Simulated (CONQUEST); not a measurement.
Run report: RhTe$_{2}$, density-of-states run

The run: density-of-states run of RhTe$_{2}$ (P-3m1, 6 atoms in the cell). Method and program: Kohn-Sham DFT of a periodic cell, PBE, PseudoDojo NC PBE, no spin polarisation (CONQUEST 1.3).

The structure derives from an entry of the Crystallography Open Database. It belongs to a series of runs on one base structure; here: volume scaled by 1.04.

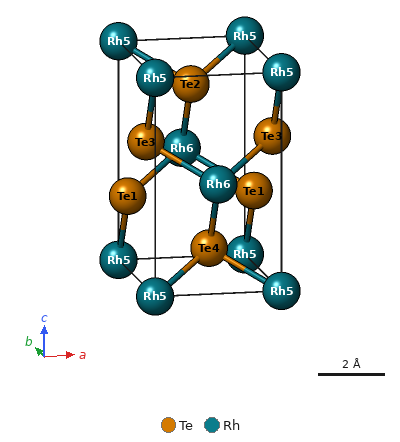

*The structure as given in the input (ball-and-stick view of the cell of the calculation, seen slightly off an axis; atoms are numbered from 1 in the order of the input).*

Near neighbours in the crystal (not all of them lie inside the picture): Te has 3 Rh at 2.67 Å; Rh has 6 Te at 2.67 Å.

Input file
```
IO.Title Te2Rh
IO.Coordinates coords.dat
IO.FractionalAtomicCoords T
IO.Iprint 2
IO.Iprint_init 1
General.NumberOfSpecies 2
General.PseudopotentialType hamann
AtomMove.TypeOfRun static
AtomMove.FullStress T
Grid.GridCutoff 100
DM.SolutionMethod diagon
Diag.MPMesh T
Diag.GammaCentred T
Diag.MPMeshX 5
Diag.MPMeshY 4
Diag.MPMeshZ 3
Diag.kT 0.00367493
minE.SCTolerance 1e-6
Diag.SmearingType 1
Diag.MPOrder 2
SC.MaxIters 100
IO.AtomChargeOutput T
IO.writeDOS T
IO.write_proj_DOS T
%block ChemicalSpeciesLabel
1 127.600 Te
2 102.910 Rh
%endblock
```

Hardware: 1 thread of Intel Xeon (Granite Rapids), 16 GiB of memory available, shared host.

Command:
```bash
Conquest, then PostProcessCQ with the Process lines added to Conquest_input
```

Output
```
Simulation cell dimensions:     7.5052 a0 x    10.3580 a0 x    12.9994 a0

      Atomic coordinates (a0)
         Atom         X         Y         Z  Species
            1    0.0000    7.7685    4.3331        1
            2    3.7526    7.7685   10.8328        1
            3    0.0000    2.5895    8.6663        1
            4    3.7526    2.5895    2.1666        1
            5    0.0000    0.0000    0.0000        2
            6    3.7526    0.0000    6.4997        2

         Monkhorst-Pack mesh:   5 x   4 x   3 gamma-centred
        This calculation includes non-local pseudopotentials,
         with a maximum core radius of      7.75131872

    Job title: Te2Rh
    Job to be run: static calculation

    Ground state search:
      Support functions represented with PAO basis
      1:1 PAO to SF mapping
      Non-spin-polarised electrons
      Solving for the K matrix using diagonalisation
      Using order  2 Methfessel-Paxton smearing

    Integration grid size:     36 x   48 x   60

    Integration grid spacing:  0.208 a0 x 0.216 a0 x 0.217 a0

    Number of species:  2
    --------------------------------------------------------
    |   #  mass (au)  Charge (e)  SF Rad (a0)  NSF  Label  |
    --------------------------------------------------------
    |   1    127.600      16.000        7.366   14  Te     |
    |   2    102.910      17.000        8.016   13  Rh     |
    --------------------------------------------------------
          SCF tolerance:                 0.00000100
          SCF iterations:               100

    The functional used will be GGA PBE96

           radial cut-off to be used is taken to be max PAO cut-off radius for this species:    6.952265

           greatest ang. mom. for making density from PAOs:  2

           radial cut-off to be used is taken to be max PAO cut-off radius for this species:    7.751319

           greatest ang. mom. for making density from PAOs:  2
    Minimum blocs/proc is     1620. Maximum blocs/proc is     1620
    set_atom_dens: In set_atomic_density, electrons :      98.000000000000
 matrix_size & matrix_size_padH =           82          82

    Screened ion int: energy:    -500.930271992846 Ha

    new_SC_potl: Starting.  Tolerance:  0.10000E-05

    PulayMixSC: Starting Pulay mixing, A_up =  0.500 A_dn =  0.500
    PulayMixSC: Spin non-polarised calculation.
          Harris-Foulkes Energy            :      -654.008608263936253 Ha
          GroundState Energy (kT --> 0)    :      -654.008616657350217 Ha
          Free Energy (E-TS)               :      -654.008619455154872 Ha
          DFT Total Energy                 :      -653.987692633813822 Ha
          Total number of electrons        :        98.000000000004206
    PulayMixSC: Pulay iteration     1 residual:              0.15906E-02
          Harris-Foulkes Energy            :      -653.995033990842785 Ha
          GroundState Energy (kT --> 0)    :      -653.994990775493420 Ha
          Free Energy (E-TS)               :      -653.994976370376889 Ha
          DFT Total Energy                 :      -653.989794106246109 Ha
          Total number of electrons        :        98.000044081788957
    PulayMixSC: Pulay iteration     2 residual:              0.81840E-03
          Harris-Foulkes Energy            :      -654.001847783303447 Ha
          GroundState Energy (kT --> 0)    :      -654.001899563954908 Ha
          Free Energy (E-TS)               :      -654.001916824172099 Ha
          DFT Total Energy                 :      -653.940720575890282 Ha
          Total number of electrons        :        98.000086950429449
    PulayMixSC: Pulay iteration     3 residual:              0.80841E-03
          Harris-Foulkes Energy            :      -653.992350058849979 Ha
          GroundState Energy (kT --> 0)    :      -653.992325621670147 Ha
          Free Energy (E-TS)               :      -653.992317475943537 Ha
          DFT Total Energy                 :      -653.991794299317007 Ha
          Total number of electrons        :        98.000085601958929
    PulayMixSC: Pulay iteration     4 residual:              0.88082E-04
          Harris-Foulkes Energy            :      -653.992241908861047 Ha
          GroundState Energy (kT --> 0)    :      -653.992210442504643 Ha
          Free Energy (E-TS)               :      -653.992199953719251 Ha
          DFT Total Energy                 :      -653.992203977766394 Ha
          Total number of electrons        :        98.000087644065587
    PulayMixSC: Pulay iteration     5 residual:              0.17847E-04
          Harris-Foulkes Energy            :      -653.992232145638241 Ha
          GroundState Energy (kT --> 0)    :      -653.992202244196733 Ha
          Free Energy (E-TS)               :      -653.992192277049639 Ha
          DFT Total Energy                 :      -653.992232080394842 Ha
          Total number of electrons        :        98.000087475246517
    PulayMixSC: Pulay iteration     6 residual:              0.12360E-05
          Harris-Foulkes Energy            :      -653.992232542992951 Ha
          GroundState Energy (kT --> 0)    :      -653.992202622574155 Ha
          Free Energy (E-TS)               :      -653.992192649101185 Ha
          DFT Total Energy                 :      -653.992232540747182 Ha
          Total number of electrons        :        98.000085904322887
    PulayMixSC: Pulay iteration     7 residual:              0.37093E-06
    PulayMixSC: Reached SCF tolerance of  0.37093E-06 after      7 iterations
      | Number of electrons      =        98.000086
      |* band energy as 2Tr[K.H] =      -110.466168000575678 Ha
      |  screened ion-ion energy =      -500.930271992846258 Ha
      |  Ha correction           =         2.127706691066244 Ha
      |  XC correction           =       -44.723495907279286 Ha
      | GS Energy with kT -> 0   =      -653.992202622574155 Ha
      | Free Energy as E-TS      =      -653.992192649101185 Ha
      |* Harris-Foulkes energy   =      -653.992232542992951 Ha
      |* DFT total energy        =      -653.992232540747182 Ha
      |  estimated accuracy      =        -0.000000002245770 Ha
    get_E_and_F: Change in energy during last step of electronic optimisation: -0.39735E-06

    BIBLIOGRAPHY: Please consider citing the following references in the conquest.bib file

    CONQUEST:         Bowler2002pt, Miyazaki2004, Nakata2020
    Basis:            Bowler2019
    DM:               Bowler:2006xr
    Pseudopotentials: Hamann2013, Bowler2019
    XC functional:    Perdew1996
```

File coords.dat
```
    7.5052076718     0.0000000000     0.0000000000
    0.0000000000    10.3579524251     0.0000000000
    0.0000000000     0.0000000000    12.9994010083
6
  0.0000000000   0.7500000000   0.3333333330 1 T T T
  0.5000000000   0.7500000000   0.8333333330 1 T T T
  0.0000000000   0.2500000000   0.6666666670 1 T T T
  0.5000000000   0.2500000000   0.1666666670 1 T T T
  0.0000000000   0.0000000000   0.0000000000 2 T T T
  0.5000000000   0.0000000000   0.5000000000 2 T T T
```

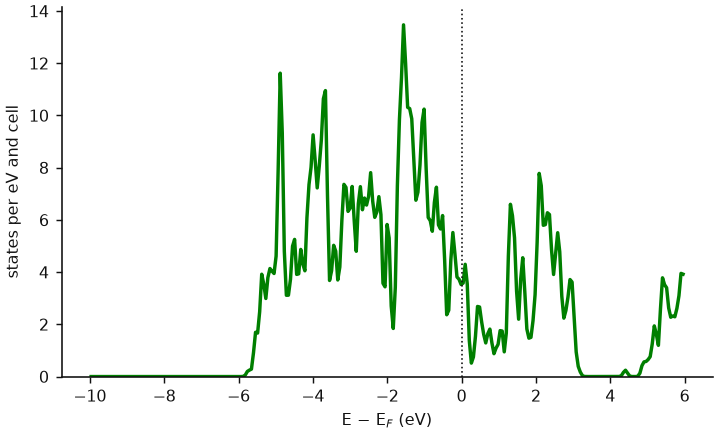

*Density of states from the levels on the mesh of the run, whose fine structure reflects that mesh, with energies from the Fermi level of the run.*

At the top of the window the curve may fall because the computed bands end.

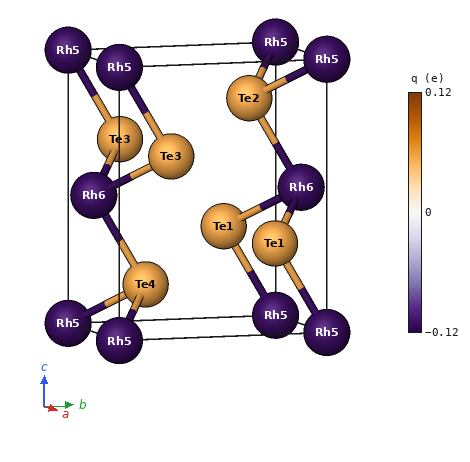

*Mulliken charges, as the colour of each atom (ball-and-stick view of the cell of the calculation, seen slightly off an axis; atoms are numbered from 1 in the order of the input).*

By element: Te +0.06 and Rh −0.11 e.

Summary

- outcome: converged
- space group (tolerance 0.01 Å): P-3m1 (164)
- electrons treated: 98
- free energy: −17796.0342 eV
- Fermi energy of the self-consistent step: −4.799 eV
- gap on the k-point mesh: none (metallic)
- wall time: 17 s
- peak memory: 0.51 GiB

Points of doubt noted for this run: small atomic basis.
